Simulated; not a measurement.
```yaml
crystal:
  lattice:
    - [-8.18576, 0.00000, 0.00000]
    - [0.00000, -8.18576, 0.00000]
    - [4.09288, 4.09288, 7.19665]
  atoms:
    - { symbol: Fe, position: [0.00000, 0.00000, 0.00000] }
    - { symbol: Fe, position: [0.00000, 0.50000, 0.00000] }
    - { symbol: Fe, position: [0.50000, 0.00000, 0.00000] }
    - { symbol: Fe, position: [0.50000, 0.50000, 0.00000] }
    - { symbol: Fe, position: [0.25000, 0.25000, 0.00000] }
    - { symbol: Fe, position: [0.25000, 0.75000, 0.00000] }
    - { symbol: Fe, position: [0.75000, 0.25000, 0.00000] }
    - { symbol: Fe, position: [0.75000, 0.75000, 0.00000] }
    - { symbol: La, position: [0.59557, 0.84557, 0.69114] }
    - { symbol: La, position: [0.59557, 0.34557, 0.69114] }
    - { symbol: La, position: [0.09557, 0.84557, 0.69114] }
    - { symbol: La, position: [0.09557, 0.34557, 0.69114] }
    - { symbol: La, position: [0.65443, 0.40443, 0.30886] }
    - { symbol: La, position: [0.65443, 0.90443, 0.30886] }
    - { symbol: La, position: [0.15443, 0.40443, 0.30886] }
    - { symbol: La, position: [0.15443, 0.90443, 0.30886] }
    - { symbol: Si, position: [0.32704, 0.57704, 0.15408] }
    - { symbol: Si, position: [0.32704, 0.07704, 0.15408] }
    - { symbol: Si, position: [0.82704, 0.57704, 0.15408] }
    - { symbol: Si, position: [0.82704, 0.07704, 0.15408] }
    - { symbol: Si, position: [0.42296, 0.67296, 0.84592] }
    - { symbol: Si, position: [0.42296, 0.17296, 0.84592] }
    - { symbol: Si, position: [0.92296, 0.67296, 0.84592] }
    - { symbol: Si, position: [0.92296, 0.17296, 0.84592] }
```

Space group P4/nmm; a structure from a database of computed crystals, not necessarily the ambient phase; computed without spin polarisation.

Computed with an electronic-structure code, DFT PBE, scalar-relativistic, plane waves, PAW.

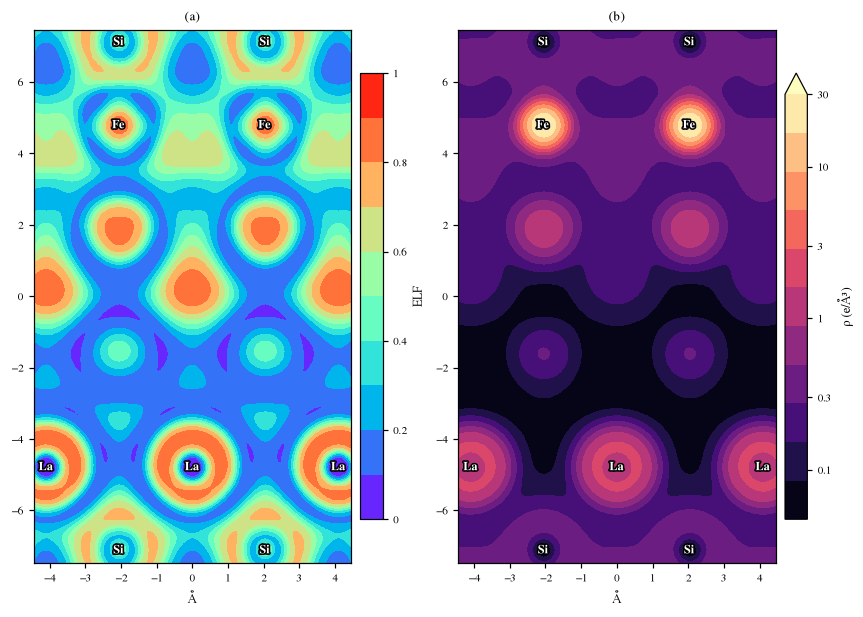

LaFeSi. (a) electron localisation function; (b) valence pseudo-density on the (101) plane of the calculation cell.

In a PAW calculation such maps are meaningful between the atoms, not at the nuclei.

Question: Read the bonding off the picture.

Answer: Atoms in the plane: Fe, La and Si.
Atoms just off the plane (La, 0.8 Å away and Si, 0.9 Å away) can leave unmarked features too.
Fe–Si (2.33 Å): ρ is about 0.48 e/Å³ halfway; the ELF peaks at about 0.70 in the valence shell of Si, 0.9 Å from its nucleus, and is about 0.45 at the midpoint.
La–Si (3.10 Å): the density is about 0.19 e/Å³ at the midpoint; the ELF peaks at about 0.70 in the valence shell of Si, 1.0 Å from its nucleus, and drops to about 0.15 between the two atoms.
Between the atoms the lowest density in this plane is 0.05 e/Å³.
The features right at Fe and La lie inside the PAW spheres, where the map follows smoothed inner orbitals and isn't to be read closely.

Question: Metal or insulator at this level of theory?

Answer: It has no gap at the Fermi level at this level of theory.

The PBE single point behind this (24 atoms in its input) took 6 s on 8 threads of Intel Xeon Platinum 8175M (Skylake/Cascade Lake), with a peak memory of 2.5 GiB. The command was `dft run input.yaml --threads 8 --pin off --max-ram 14336MiB --backend cpu --events-out ev --progress --plain --runs-dir out`. The host was shared, and the program was a development build.
